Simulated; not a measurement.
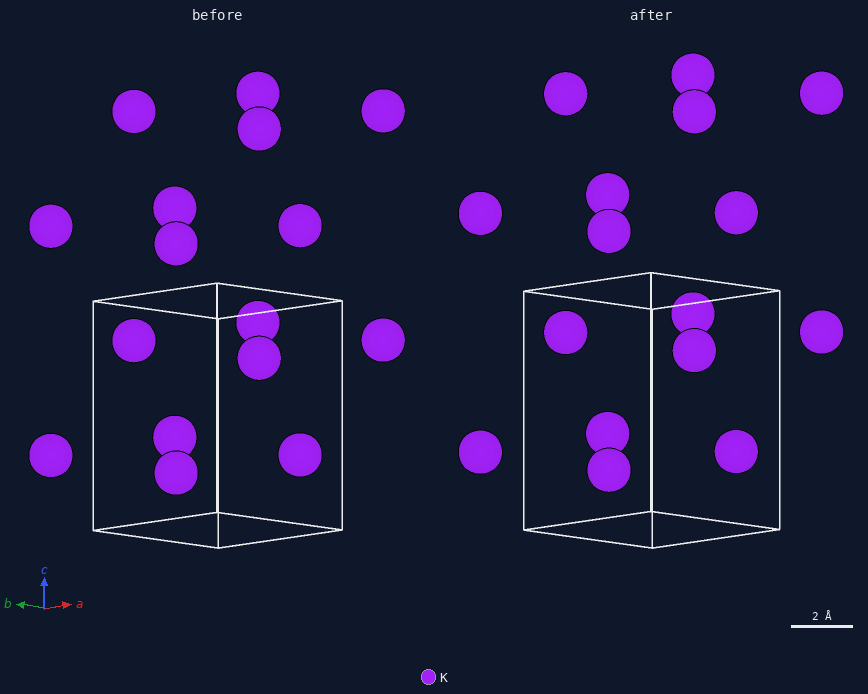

Left: a symmetric starting cell of K. Right: the same structure after one change, at the same scale. A ball-and-stick model of the cell of the calculation, repeated 2 × 2 × 2 with one cell outlined, seen from a free direction.

Theory: DFT PBE, scalar-relativistic, plane waves, PAW. (plane-wave cutoff 420 eV; k-point mesh 12 × 12 × 6; occupations gaussian; smearing width 0.1 eV; no spin polarisation)

> What was changed?

The cell is strained by +4.2 % along c and +2.7 % across it (volume +9.8 %), the atoms keeping their fractional coordinates. No relaxation follows. The starting cell wasn't computed here and needn't be at equilibrium, so the pressure needn't be due to the change alone.

> And its effect?

The space group stays P6_3/mmc (No. 194). The pressure is −0.4 GPa (not all of it need come from the change, since the unchanged cell can be under pressure at this level too). All forces vanish by symmetry.

Cost: the PBE single point behind this (2 atoms in its input) took 13 s on one thread (processor not recorded). The command was `dft run input.yaml --threads 1 --pin off --max-ram 1331MiB --backend cpu --events-out ev --progress --plain --runs-dir out`. The program was a development build.
